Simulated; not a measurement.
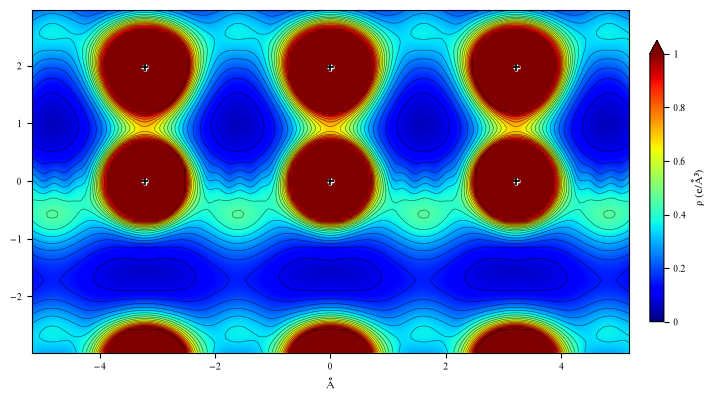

The valence charge density (pseudo) on a plane through atoms (crosses mark nuclei in the plane).

Level of theory: DFT PBE, scalar-relativistic, plane waves, PAW.

Candidates:
A. Ga8TeN7 (cell with a defect), a = 5.24 Å, b = 6.44 Å, c = 6.44 Å, α = 120.00°, β = 90.00°, γ = 90.00°. The program warned that a starting moment wasn't kept; spin-polarised.
B. GaN, a = 3.22 Å, b = 3.22 Å, c = 5.24 Å, α = 90.00°, β = 90.00°, γ = 120.00°. Space group P6₃mc; a cell that goes back to a database of computed crystals (as listed there, or changed since), not necessarily the ambient phase.
C. AlSi7C8 (cell charge −1, with a compensating background) (cell with a defect), a = 6.19 Å, b = 6.19 Å, c = 6.19 Å, α = 60.00°, β = 60.00°, γ = 60.00°. 

> Which candidate gave the map?

Candidate B: GaN on the (100) plane of the conventional cell, which holds Ga and N. Ga–N (1.98 Å): ρ is about 0.72 e/Å³ halfway.

Wall-clock times: PBE cell relaxation (4 atoms), 45 s; PBE relaxation (2 runs, 16 atoms), 36 s to 7.8 min each. They ran on 4 threads of AMD EPYC (Zen 3). This isn't a like-for-like benchmark. The hosts were shared, so the times are rough. The program was a development build.
